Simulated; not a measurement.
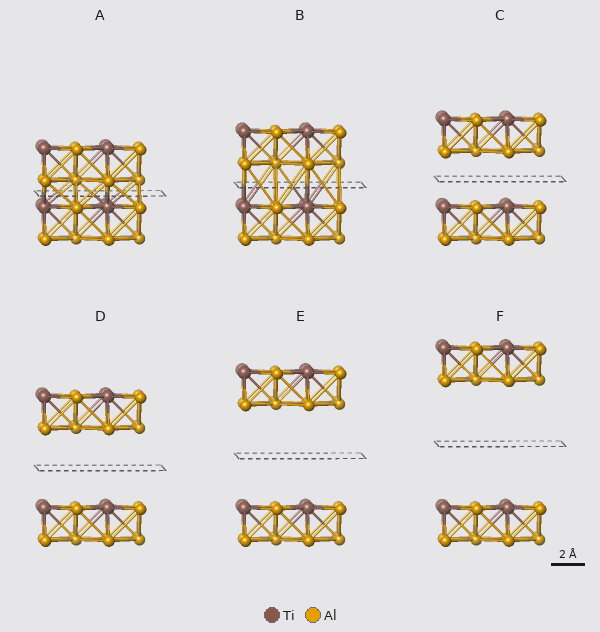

A scan of solid TiAl$_{3}$ (Pm-3m) along one coordinate. A ball-and-stick model of the layers on both sides of the dashed plane, seen from the side, nearly along that plane.

The calculation used DFT PBEsol, scalar-relativistic, plane waves, PAW. Set-up: plane-wave cutoff 420 eV; k-point mesh 12 × 12 × 4; occupations gaussian; smearing width 0.15 eV; no spin polarisation. Energies (free energies at the smearing named) are counted from the relaxed crystal.

Question: What is being scanned?

Answer: The crystal is pulled apart rigidly along the normal of the (1 0 0) plane of the conventional cell, at a cut between a plane of Al/Ti below and one of Al above, 1.97 Å apart. In the frames the opening is −0.30 Å (A), 0.75 Å (B), 1.50 Å (C), 3.00 Å (D), 4.50 Å (E), 6.00 Å (F). One cut stands in each cell, which starts 11.8 Å high; nothing is relaxed, and the dashed outline marks the cut. Their energies are 0.471 J/m², 1.215 J/m², 2.461 J/m², 3.268 J/m², 3.354 J/m², 3.359 J/m².

Cost: 12 of the runs behind this (PBEsol single point; inputs of 12 atoms) needed 29 to 61 s of wall time each (median 35 s), on 2 threads of Arm Neoverse V2. The hosts were shared with other jobs. The program was a development build.
